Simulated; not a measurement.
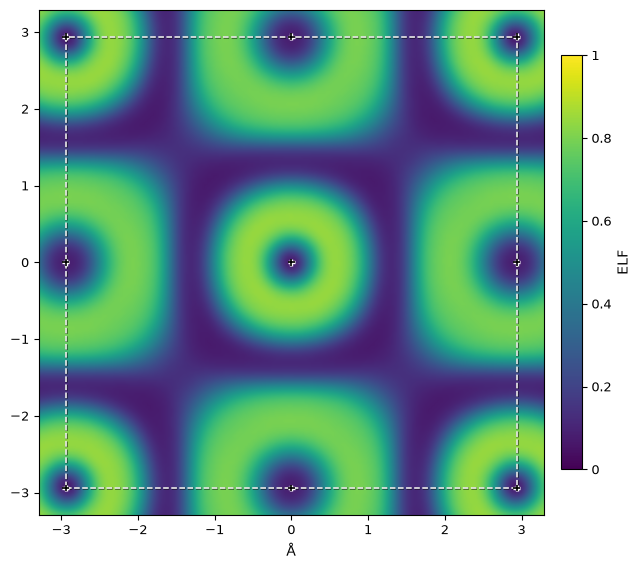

The electron localisation function on a plane through atoms (crosses mark nuclei in the plane).

Level of theory: DFT PBE+U, scalar-relativistic, plane waves, PAW.

Candidates:
A. GdSe, a = 5.88 Å, b = 5.88 Å, c = 5.88 Å, α = 90.00°, β = 90.00°, γ = 90.00°. Space group Fm-3m; started from the rocksalt prototype; Hubbard U of 6 eV on Gd f only; spin-polarised.
B. La2NiO4, a = 3.94 Å, b = 3.94 Å, c = 12.53 Å, α = 90.00°, β = 90.00°, γ = 90.00°. Space group I4mm; started from the La2NiO4 prototype; changed on purpose from its base cell (atom 7 (O) moved 0.12 A along z); not relaxed (largest force 1.2 eV/Å); Hubbard U of 6.2 eV on Ni d only; spin-polarised.

**Which system is this?**

Candidate A: GdSe on the (001) plane of the conventional cell, which holds Gd and Se. Gd–Se (2.94 Å): the ELF is about 0.20 at the midpoint; no shared electron pair shows on this line.

Of two timed runs behind this (PBE+U single point; inputs of 2 to 7 atoms), the shorter needed 2.5 s of wall time and the longer 13 s, on 4 threads of AMD EPYC 9R45 (Zen 5) or Intel Xeon Platinum 8259CL (Skylake/Cascade Lake). The hosts were shared, so the times are rough. The program was a development build.
